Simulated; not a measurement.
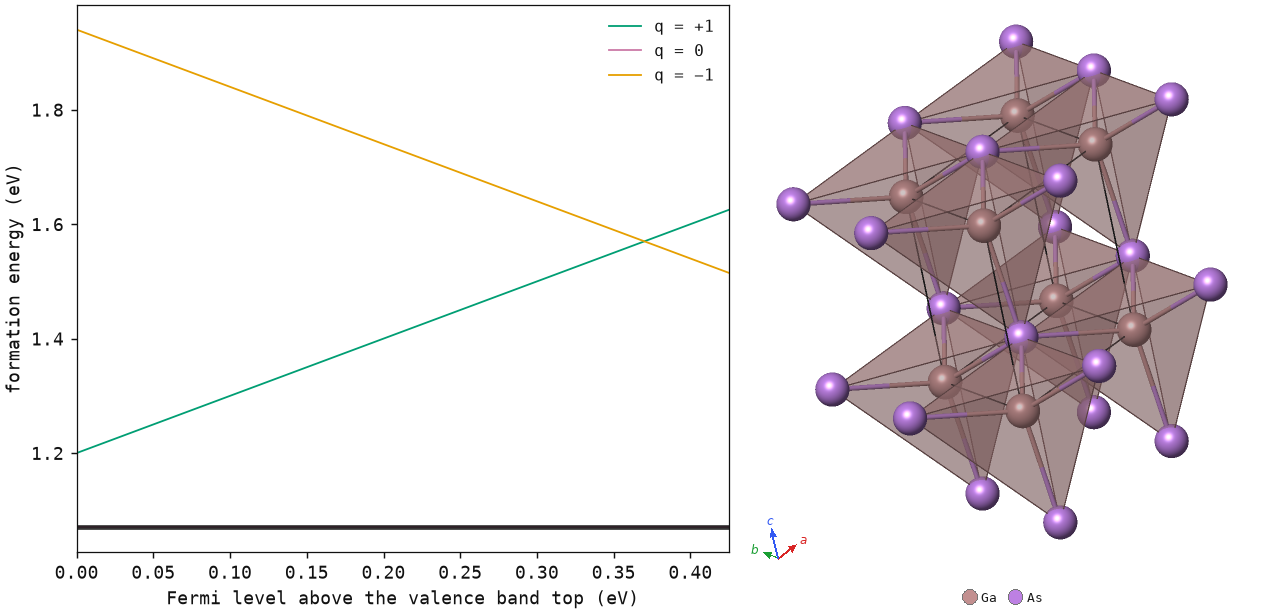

The figure shows the formation energy of each charge state against the Fermi level for substitution (removed As, added N) in GaAs. The thick line follows the lowest charge state; the axis spans the host's computed gap. The cell is drawn beside the plot.

Cell as given: a = 4.001 Å, b = 4.001 Å, c = 4.001 Å, α = 60.00°, β = 60.00°, γ = 60.00°; 2 atoms.

Calculation: charge states of a point defect in a periodic supercell, each relaxed, energies over the elements' standard states with the Fermi level at the host's valence band top, point-charge and potential alignment terms added, no band filling term, levels over that top; plane waves with PAW datasets; energies extrapolated to zero smearing. Level: PBEsol, allowed.

host atoms in supercell 32; wave cutoff 420 eV; k mesh 3×3×3; occupations Gaussian; smearing width 0.02 eV; k shift (0, 0, 0) (mesh steps); start displacement 0 Å; defect kind substitution; removed element As; added element N; defect place (0.25, 0.25, 0.25) (fraction of the host cell vector); host gap 0.425 eV; static dielectric xx yy zz (16.2, 16.2, 16.2).

**Where do the charge transition levels lie?**

Of the charges run, 0 is the lowest at every Fermi level in the gap, so no transition level between them lies inside it.

**Which charge is stable in p-type, intrinsic and n-type conditions?**

Of the charges run, the lowest is 0 at the valence band top, 0 at mid-gap and 0 at the conduction band bottom, 0.42 eV higher.

Caveats: bands overlap; the gap is small or closes, and spin-orbit coupling could change it; charged cell in a neutralising background; coarse k mesh; narrow smearing for a metal; potential alignment in doubt; small supercell; starting moments lost; symmetry that the supercell leaves at the site kept.

The computed values:

| charge | formation energy with the Fermi level at the valence band top (eV) |
| --- | --- |
| +1 | 1.20 |
| 0 | 1.07 |
| −1 | 1.94 |

Wall time of the runs with 32 atoms in the input: PBEsol single point, 47 s; PBEsol relaxation (3 runs), 3 to 4.2 min each. They ran on 4 threads of Arm Neoverse V1. Launch command: `dft run input.yaml --threads 4 --pin off --max-ram 10240MiB --backend cpu --events-out ev --progress --plain --runs-dir out`. Each time covers all that its run computed. The machines were shared with other jobs. The program was a development build.
